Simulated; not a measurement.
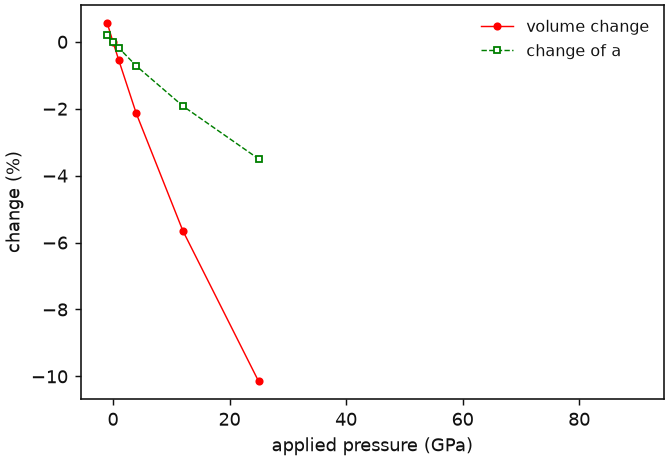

The picture above shows the volume change and change of a against applied pressure for Cu₃Pd, space group Pm-3m (No. 221).

Cell as given: a = 3.654 Å, b = 3.654 Å, c = 3.654 Å, α = 90.00°, β = 90.00°, γ = 90.00°; 4 atoms.

Calculation: volume, enthalpy and cell of a crystal along a series of hydrostatic pressures at zero temperature, keeping its symmetry; changes are against the given cell; the k mesh follows the cell and the gap; plane waves with PAW datasets, Γ-centred k mesh. Level: PBEsol, no spin polarisation.

| setting | value |
| --- | --- |
| wave cutoff | 420 eV |
| occupations | Gaussian |
| k mesh at zero pressure | 12×12×12 |
| smearing width at zero pressure | 0.1 eV |

The change of b equals the change of a; the change of c equals the change of a.

The points at applied pressure 50 GPa and 90 GPa are left out of the plot. What values does the calculation give there?

```tsv
applied pressure (GPa)	volume change (%)	change of a (%)
50	-16.37	-5.78
90	-23.02	-8.35
```

Caveats: far from the equilibrium volume.

Timing: 8 timed runs behind this (inputs of 4 atoms) took 22 to 43 s of wall time each (median 37 s), on one thread of Arm Neoverse V1 or Arm Neoverse V2. Among them: PBEsol cell relaxation, 41 s. The hosts were shared with other jobs. The program was a development build.
